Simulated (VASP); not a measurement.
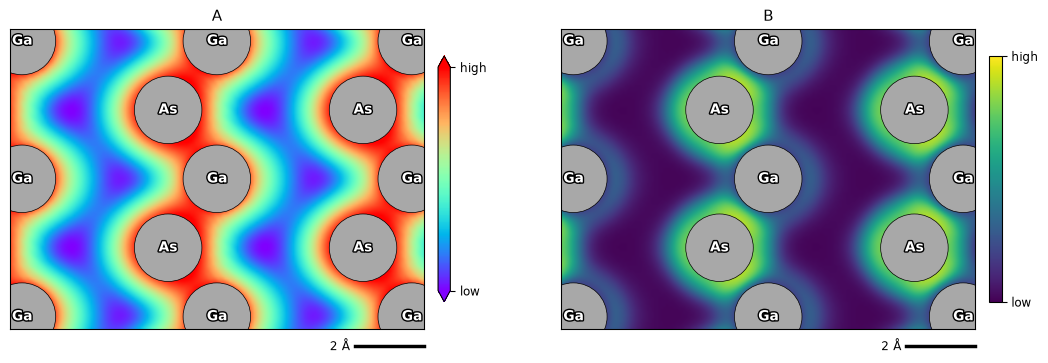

GaAs: 2 fields on the (011) plane of the conventional cell, with unlabelled colour scales. Grey discs cover the atomic cores.

Space group F-43m; a cell that goes back to a database of computed crystals (as listed there, or changed since), not necessarily the ambient phase.

Theory: Kohn-Sham DFT of a periodic cell, PBEsol, VASP PAW PBE potentials, hard in VASP 6.6.1.

Question: Which field does each panel show? The fields are: electron localisation function and valence pseudo-density.

Answer: Panel A: valence pseudo-density. Panel B: electron localisation function. From the grid: Ga–As (2.45 Å): ρ at the midpoint is about 0.48 e/Å³; the ELF is about 0.75 at the midpoint.

Run time: the PBEsol single point behind this (2 atoms in its input) needed 38 s of wall time on one MPI rank of Intel Xeon Platinum 8488C (Sapphire Rapids). Command: `mpirun -np 1 vasp_std > vasp.out`. The host was shared, so the time is rough.
